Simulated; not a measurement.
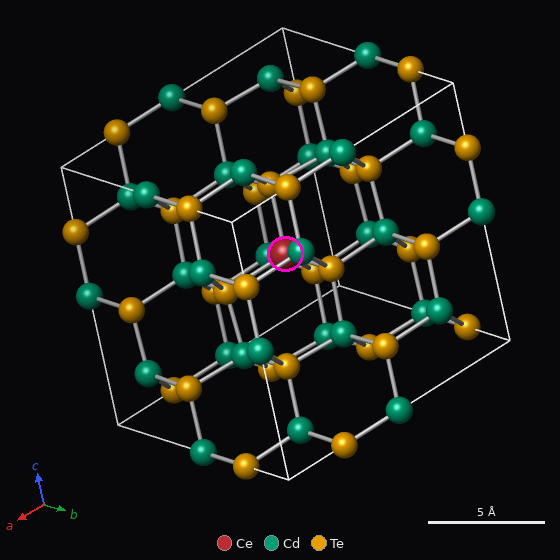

Ball-and-stick representation of a periodic structure, projected from a general direction. Thin lines show the supercell, with boundary atoms drawn in all their periodic places. The host is CdTe, in a cell of 32 sites, and the cell carries a charge of +1. A ring marks the defect's site.

### Spot the defect.

Cerium on a cadmium site (a substitutional impurity). It is bonded to four Te in a tetrahedral arrangement at about 3.1 Å.

The atoms were relaxed in the host's cell with DFT PBE+U, scalar-relativistic, plane waves, PAW.

The PBE+U relaxation behind this (32 atoms in its input) took 6.5 min on 8 threads of Intel Xeon at 2.5 GHz (Skylake/Cascade Lake), with a peak memory of 9.9 GiB. The machine was shared, and the program was a development build.
